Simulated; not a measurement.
**Run report: MgTl, band-structure calculation (part 1 of 2)**

The run: band-structure calculation of MgTl (slab, 8 atoms in the cell). Method and program: DFT PBE, spin-orbit coupling, plane waves, PAW.

The structure derives from an entry of the Crystallography Open Database. It belongs to a series of runs on one base structure; here: bands of the relaxed slab with spin-orbit coupling.

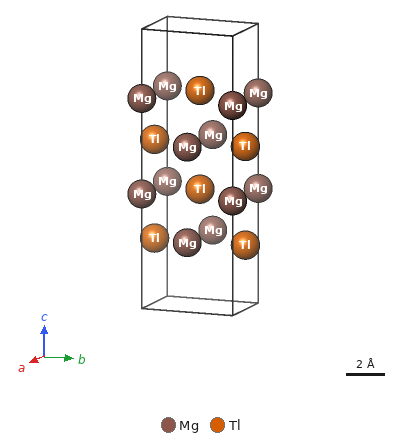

Fig. 1: The structure (spheres-only view of the cell of the calculation, with the vacuum cut short, seen slightly off an axis).

## Input file
```yaml
crystal:
  lattice:
    - [3.6936144427, 0.0, 0.0]
    - [0.0, 5.223559639, 0.0]
    - [0.0, 0.0, 22.8353394586]
  atoms:
    - { symbol: Mg, position: [0.0, 0.5, 0.3320586105] }
    - { symbol: Tl, position: [0.5, 0.0, 0.319688875] }
    - { symbol: Mg, position: [0.0, 0.0, 0.4399783635] }
    - { symbol: Tl, position: [0.5, 0.5, 0.4447881148] }
    - { symbol: Mg, position: [0.0, 0.5, 0.5600216348] }
    - { symbol: Tl, position: [0.5, 0.0, 0.5552118848] }
    - { symbol: Mg, position: [0.0, 0.0, 0.6679413914] }
    - { symbol: Tl, position: [0.5, 0.5, 0.6803111252] }
basis:
  ecutwfc: 420
kpoints:
  mp_grid: { grid: [9, 7, 1] }
  band_path:
    path: [[0.5, 0, 0], [0, 0, 0], [0, 0.5, 0], [0.5, 0.5, 0], [0, 0, 0]]
    npoints: 12
hamiltonian:
  xc: pbe
scf:
  occupations: { method: gaussian, width: 0.1 }
  n_extra_bands: 44
output:
  forces: true
  eigenvalues: true
  populations: true
  fatbands: true
  write_density: true
  write_potential: true
  elf: true
  volumetric_format: npy
magnetization:
  noncollinear: true
  spin_orbit: true
efield:
  axis: 3
  dipole_correction: true
  ramp_width: 0.04
```

Launch command:
```bash
dft run input.yaml --threads 2 --pin off --max-ram 5632MiB --backend cpu --events-out ev --progress --plain --runs-dir out
```

## Log
```
scf.n_extra_bands = 44 over 92 filled bands (N_el = 92.0): the run solves 136 bands
Engine: dft, x86_64-unknown-linux-gnu
Pseudopotentials: kind: paw_fr
Pseudopotential: Mg, paw_fr, valence charge 10, recommended cutoff 420 eV (normal), Mg.paw#standard-fr
Pseudopotential: Tl, paw_fr, valence charge 13, recommended cutoff 420 eV (normal), Tl.paw#standard-fr
Functional definition: PBE
  parameter kappa = 0.804
  parameter beta = 0.06672455060314922
  exchange = pbe_x(kappa = kappa, mu = beta*pi^2/3)
  correlation = pbe_c(beta = beta)
non-collinear run that drives no moment, with spin-orbit: no starting moment large enough to seed its density (crystal.atoms[].spin), no starting occupations that ask for one, no magnetisation constraint and no magnetic field, so the semilocal B_xc is pinned to zero
Crystal: 8 atoms, lattice volume = 440.581 Å³
Basis set: ecut = 420 eV, 8609 PW (Γ), exchange–correlation on 50×72×320 points (8 copies of the dense FFT grid, shifted against one another)
Bands: 136, of which v1, the nominal top of the filled ones, is band 92 counted from 1 (91 counted from 0)
Symmetry: 4 space group operations + 4 with time reversal
k-points: 20 of 63
Projection manifold: j_resolved (fully-relativistic pseudo-atomic orbitals)
Non-local potential: Mg, projectors of the file, l = 0: 3, l = 1: 4, l = 2: 2
Non-local potential: Tl, projectors of the file, l = 0: 2, l = 1: 4, l = 2: 4, l = 3: 2
PAW form: soft (Blöchl's): semilocal exchange-correlation on the pseudo side does not see the compensation charge
PAW one-centre angular grid: Mg, 110 points (default); XC on 96 Gauss nodes
PAW one-centre angular grid: Tl, 590 points (default); XC on 64 Gauss nodes
Initial density: superposition of atomic densities (neutral atoms: chi_scale 0, normalization atom)
Initial wavefunctions: pseudopotential atomic-orbital guess
Functional: x = pbe(κ = 0.804, μ = 0.2195149727645171), c = pbe(β = 0.06672455060314922)
iter 1 solved again at ethr=2.29e-3 eV; its pass at ethr=3.10e-3 eV (dr2=2.11e0 eV) is discarded
SCF iter   1: F=—  HF=-53615.254424 eV  |F-HF|=—  |Δ(HF+E_count)|=         —  Δρ=1.21e-2  dr2=2.14e0  dr2_m=0.00e0 (ungated)  ethr=2.29e-3  |M|=0.00e0 ∫|m|=0.00e0 μB  |m|>n=0.0e0 m-floor=0.0e0 τ_xc=0.0e0  β_m=1.00  p=-0.000 e·Å  D=-9.07e-14 V/Å  ΔV_dip=0.00 eV  dr2_dipole=1.36e-11  V_vac-E_F(+/−)=4.79/4.79 eV  ⟨swp⟩=6.2  Hψ=20086  notcnv=0  defer=2
efield: sawtooth ramp at fractional position 0.9800 (placed from the atoms, in the widest stretch of the axis that holds none; the zero of the levels goes with the place), width 0.0400; the density the first Hamiltonian is built on has a dipole p = -0.000 e·Å; the dipole correction subtracts the counter field D = -9.07e-14 V/Å, which shifts the + side's vacuum level by +0.00 eV against the − side's; the planar-averaged density in the ramp window peaks in size at 2.1e-7 e/Å³
preconditioner: auto → LDOS  [metal: Δε(μ)=0.015 eV  Ē_g=13.106 eV  σ=0.100 eV  W_gap=0.08  n_scr=62 (ndim 8)  ℏωp=13.7 eV  f_vac=0.472  D(μ)=4.24/eV (n_scr^D=14)  β→1.0]
spin=Noncollinear: LDOS preconditioning applied to the charge; magnetization (m_x, m_y, m_z) channels mix plain (no charge-response kernel on spin).
SCF iter   2: F=—  HF=-53614.892510 eV  |F-HF|=—  |Δ(HF+E_count)|=   3.62e-1  Δρ=7.11e-3  dr2=2.48e-1  dr2_m=0.00e0 (ungated)  ethr=2.29e-3  |M|=0.00e0 ∫|m|=0.00e0 μB  |m|>n=0.0e0 m-floor=0.0e0 τ_xc=0.0e0  β_m=0.97  p=-0.000 e·Å  D=-7.96e-7 V/Å  ΔV_dip=0.00 eV  dr2_dipole=3.14e-11  V_vac-E_F(+/−)=3.97/3.97 eV  ⟨swp⟩=3.4  Hψ=5281  notcnv=0  defer=363
SCF iter   3: F=—  HF=-53614.870389 eV  |F-HF|=—  |Δ(HF+E_count)|=   2.21e-2  Δρ=4.15e-3  dr2=8.71e-2  dr2_m=0.00e0 (ungated)  ethr=2.70e-4  |M|=0.00e0 ∫|m|=0.00e0 μB  |m|>n=0.0e0 m-floor=0.0e0 τ_xc=0.0e0  β_m=0.82  p=0.000 e·Å  D=9.15e-7 V/Å  ΔV_dip=-0.00 eV  dr2_dipole=3.21e-11  V_vac-E_F(+/−)=3.91/3.91 eV  ⟨swp⟩=2.0  Hψ=3876  notcnv=0  defer=663
SCF iter   4: F=—  HF=-53614.840264 eV  |F-HF|=—  |Δ(HF+E_count)|=   3.01e-2  Δρ=4.34e-4  dr2=1.37e-3  dr2_m=0.00e0 (ungated)  ethr=9.47e-5  |M|=0.00e0 ∫|m|=0.00e0 μB  |m|>n=0.0e0 m-floor=0.0e0 τ_xc=0.0e0  β_m=0.85  p=0.000 e·Å  D=2.90e-7 V/Å  ΔV_dip=-0.00 eV  dr2_dipole=1.70e-13  V_vac-E_F(+/−)=3.84/3.84 eV  ⟨swp⟩=2.0  Hψ=3247  notcnv=0  defer=680
SCF iter   5: F=—  HF=-53614.840440 eV  |F-HF|=—  |Δ(HF+E_count)|=   1.76e-4  Δρ=2.30e-4  dr2=4.20e-4  dr2_m=0.00e0 (ungated)  ethr=1.49e-6  |M|=0.00e0 ∫|m|=0.00e0 μB  |m|>n=0.0e0 m-floor=0.0e0 τ_xc=0.0e0  β_m=0.72  p=0.000 e·Å  D=5.57e-7 V/Å  ΔV_dip=-0.00 eV  dr2_dipole=5.19e-12  V_vac-E_F(+/−)=3.85/3.85 eV  ⟨swp⟩=2.2  Hψ=3086  notcnv=0  defer=680
SCF iter   6: F=—  HF=-53614.840350 eV  |F-HF|=—  |Δ(HF+E_count)|=   9.05e-5  Δρ=3.82e-5  dr2=6.83e-6  dr2_m=0.00e0 (ungated)  ethr=4.57e-7  |M|=0.00e0 ∫|m|=0.00e0 μB  |m|>n=0.0e0 m-floor=0.0e0 τ_xc=0.0e0  β_m=0.80  p=0.000 e·Å  D=3.57e-7 V/Å  ΔV_dip=-0.00 eV  dr2_dipole=3.27e-13  V_vac-E_F(+/−)=3.84/3.84 eV  ⟨swp⟩=2.0  Hψ=3038  notcnv=0  defer=680
SCF iter   7: F=—  HF=-53614.840245 eV  |F-HF|=—  |Δ(HF+E_count)|=   1.05e-4  Δρ=9.74e-6  dr2=6.36e-7  dr2_m=0.00e0 (ungated)  ethr=7.43e-9  |M|=0.00e0 ∫|m|=0.00e0 μB  |m|>n=0.0e0 m-floor=0.0e0 τ_xc=0.0e0  β_m=0.85  p=0.000 e·Å  D=9.89e-8 V/Å  ΔV_dip=-0.00 eV  dr2_dipole=7.08e-14  V_vac-E_F(+/−)=3.84/3.84 eV  ⟨swp⟩=2.4  Hψ=3642  notcnv=0  defer=709
SCF iter   8: F=—  HF=-53614.840245 eV  |F-HF|=—  |Δ(HF+E_count)|=   2.55e-7  Δρ=4.99e-6  dr2=1.50e-7  dr2_m=0.00e0 (ungated)  ethr=1.09e-10  |M|=0.00e0 ∫|m|=0.00e0 μB  |m|>n=0.0e0 m-floor=0.0e0 τ_xc=0.0e0  β_m=0.72  p=0.000 e·Å  D=3.24e-8 V/Å  ΔV_dip=-0.00 eV  dr2_dipole=4.46e-14  V_vac-E_F(+/−)=3.84/3.84 eV  ⟨swp⟩=22.4  Hψ=24892  notcnv=0
SCF iter   9: F=-53614.840245 eV  HF=-53614.840245 eV  |F-HF|=6.55e-10  |Δ(HF+E_count)|=   2.90e-8  Δρ=8.26e-7  dr2=2.91e-9  dr2_m=0.00e0 (ungated)  ethr=1.09e-10  |M|=0.00e0 ∫|m|=0.00e0 μB  |m|>n=0.0e0 m-floor=0.0e0 τ_xc=0.0e0  p=0.000 e·Å  D=3.89e-9 V/Å  ΔV_dip=-0.00 eV  dr2_dipole=1.97e-15  V_vac-E_F(+/−)=3.84/3.84 eV  ⟨swp⟩=9.6  Hψ=14866  notcnv=0
SCF 1 converged in 9 iterations: F = -53614.840245 eV  dr2 = 2.91e-9
  greatest PAW one-centre occupation: 1.000 electrons in one spin orbital (limit 2), on the Mg atom at site 6 (counted from 0), in its partial waves of l = 0
```

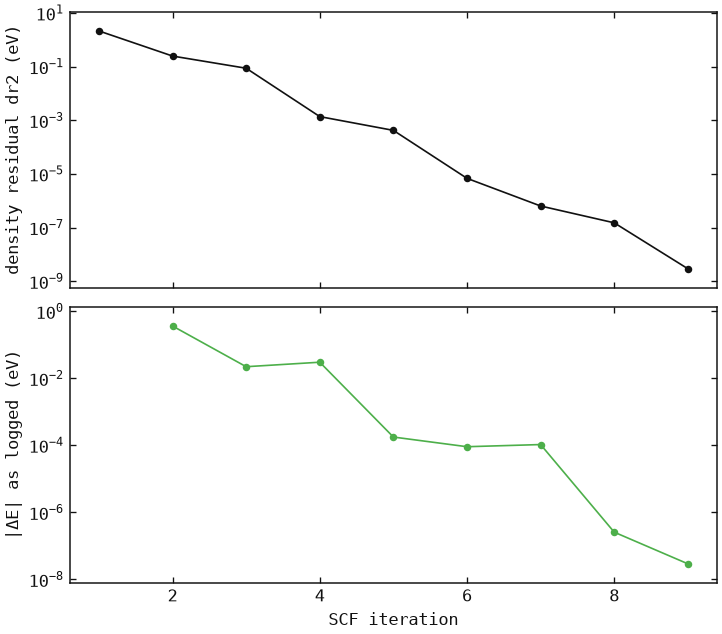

Fig. 2: Convergence of the self-consistent field: density residual dr2 and size of the energy change against the SCF iteration. The residual falls at every step.

```
NSCF: frozen V_eff on 49 k-points
efield: sawtooth ramp at fractional position 0.9800 (kept from the solve that this one continues, or follows in the run), width 0.0400; the density the first Hamiltonian is built on has a dipole p = 0.000 e·Å; the dipole correction subtracts the counter field D = 3.89e-9 V/Å, which shifts the + side's vacuum level by -0.00 eV against the − side's; the planar-averaged density in the ramp window peaks in size at 1.2e-6 e/Å³
WARN: The output density's exchange-correlation potential varies sharply where the density is thin. Do not read a vacuum level from v_tot or v_xc, or from such a field of the output density. On a cell that repeats whose density bears no net charge and no dipole along the vacuum's axis use v_es (v_loc + v_h of the components); under efield.dipole_correction with no amplitude use v_es + v_field, which holds any external_charges[].barrier, or the levels of the report's work_function block, which leave it out; under a non-zero efield.amplitude the vacuum is tilted and has no level; on a cell that repeats and bears such a dipole with no correction it is tilted too, and efield.dipole_correction with no amplitude gives each side of its ramp a level where efield: is served; in a cell that repeats whose density bears a net charge (total_charge, or a fill off its count) it is curved and has none; of a slab under crystal.periodic whose density bears no net charge use v_es, which has a level on each side, short of where the two are joined; of another it falls or rises all the way out and has none; of a slab beside external_charges read slab_vacuum_level instead, which it has where they leave it neutral. The grid or the basis barely resolves most such structure, and the values can differ between equally converged runs; as a rule a tighter scf.convergence.dr2_threshold does not remove it. Where the density itself ripples (under the LDA too) a higher basis.ecutwfc lessens it. The files hold the spikes' plane waves up to the density's cutoff. Files: v_tot_of_output_density and the like, and their columns of v_z.tsv (output.write_potential); v_xc_of_output_density and the like, and their columns of v_comp_z.tsv (output.write_potential_components). Measured: with its Gaussian average of σ = 0.25 Å subtracted twice, the exchange-correlation potential is over 0.1 eV at 1404 of the grid points where the equally averaged density (valence and model cores) is under 1e-3 e/Å³, and 0.970 eV at the most among them, at an averaged density of 1.1e-7 e/Å³. See output.write_potential in the manual, Limitations
SCF converged after 9 iterations
Magnetization: |M| = 0.0000 μB,  M = (+0.0000, +0.0000, +0.0000) μB
Absolute magnetization: 0.0000 μB (∫|m|)
  site 0: m = (+0.0000, +0.0000, +0.0000) μB, |m| = 0.0000 μB  (R = 1.31 Å)
  site 1: m = (+0.0000, +0.0000, +0.0000) μB, |m| = 0.0000 μB  (R = 1.32 Å)
  site 2: m = (+0.0000, +0.0000, +0.0000) μB, |m| = 0.0000 μB  (R = 1.32 Å)
  site 3: m = (+0.0000, +0.0000, +0.0000) μB, |m| = 0.0000 μB  (R = 1.31 Å)
  site 4: m = (+0.0000, +0.0000, +0.0000) μB, |m| = 0.0000 μB  (R = 1.32 Å)
  site 5: m = (+0.0000, +0.0000, +0.0000) μB, |m| = 0.0000 μB  (R = 1.31 Å)
  site 6: m = (+0.0000, +0.0000, +0.0000) μB, |m| = 0.0000 μB  (R = 1.31 Å)
  site 7: m = (+0.0000, +0.0000, +0.0000) μB, |m| = 0.0000 μB  (R = 1.32 Å)
Free energy (F): -53614.840245 eV
Harris-Foulkes:  -53614.840245 eV  (|F-HF|=6.55e-10)
Internal energy: -53614.821012 eV  (E = F + TS)
E sigma→0 (E₀):  -53614.830628 eV
Entropy (-TS):   -0.019234 eV (-2.404 meV/atom)
Fermi energy:    1.900481 eV
Dipole field:    D = 0.000000 V/Å  (p = 0.000000 e·Å, saw-weighted, corrected)
Work function:   Φ+ = 3.8426 eV   Φ− = 3.8426 eV
Levels:          The Fermi level and band energies are counted from a zero that moves with the ramp; work functions are not
--- Per-component energies (eV) ---
  E_band       = -2005.300951
  E_kinetic    = 1633.294584
  E_local      = -54832.660202  (includes V_loc(G=0)·N_el)
  E_nonlocal   = 1646.672619
  E_hartree    = 25735.378192
  E_xc         = -1033.565495
  E_vxc        = -712.756357  (∫ρ·V_xc dr)
  E_paw        = -41976.391981  (= ΣΔE_a)
  E_vpaw       = -1210.609965  (= ΣTr[D̂ρ^β])
  E_aug_tail   = 0.000126  (compensation charges beyond the density's cutoff)
  E_efield     = 0.000000  (sawtooth field / dipole correction)
  E_vefield    = 0.000000  (∫n·V_field dr)
  E_ewald      = 15212.451146
  E_smearing   = -0.019234  (= −TS)
  E_closure    = 0.000000  (closes the sum)
  Σ components = -53614.840245   (vs F -53614.840245, Δ=0.00e0)
--- Forces (eV/Å), atoms counted from 1 ---
  atom   1  Mg     0.00000000     0.00000000     0.02350208
  atom   2  Tl     0.00000000     0.00000000     0.05391279
  atom   3  Mg     0.00000000     0.00000000    -0.01092689
  atom   4  Tl     0.00000000     0.00000000    -0.00010456
  atom   5  Mg     0.00000000     0.00000000     0.01092693
  atom   6  Tl     0.00000000     0.00000000     0.00010457
  atom   7  Mg     0.00000000     0.00000000    -0.02350214
  atom   8  Tl     0.00000000     0.00000000    -0.05391280
  max |Σ_I F_I| component: 1.63e-8 eV/Å
--- Band table (eV; the first three rows and the last of 20) ---
```

The PBE single point with spin-orbit coupling behind this (8 atoms in its input) needed 11 min (wall time) on 2 threads of AMD EPYC 7R43 (Zen 3), with a peak memory of 4.1 GiB. The host was shared, and the program was a development build.
